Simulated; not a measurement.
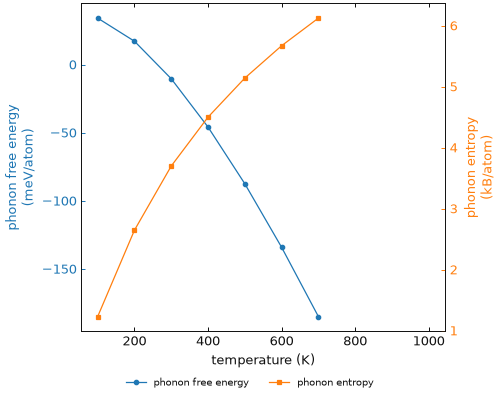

The figure shows the phonon free energy and phonon entropy against temperature for CrSBr, space group Pmmn (No. 59).

Cell as given: a = 3.488 Å, b = 4.660 Å, c = 8.387 Å, α = 90.00°, β = 90.00°, γ = 90.00°; 6 atoms.

Calculation: plane-wave density functional theory, PAW datasets, Gaussian smearing 0.05 eV: harmonic lattice thermodynamics at fixed volume from displacements in the supercell given; kB is Boltzmann's constant. Level: PBEsol, collinear spin. The state reached is ferromagnetic.

| setting | value |
| --- | --- |
| PAW set | soft_2 |
| wave cutoff | 420 eV |
| symmetry use | detected |
| k mesh of unit cell | 10×8×4 |
| supercell | (2, 2, 1) |

The points at temperature 800 K, 900 K and 1000 K are left out of the plot. What values does the calculation give there?

```csv
temperature (K),phonon free energy (meV/atom),phonon entropy (kB/atom)
800,-239,6.516
900,-297,6.864
1000,-358,7.177
```

The PBEsol phonon run behind this needed 33 min of wall time on 4 threads of Intel Xeon at 2.5 GHz (Skylake/Cascade Lake), with a peak memory of 6.1 GiB. The host was shared, and the program was a development build.
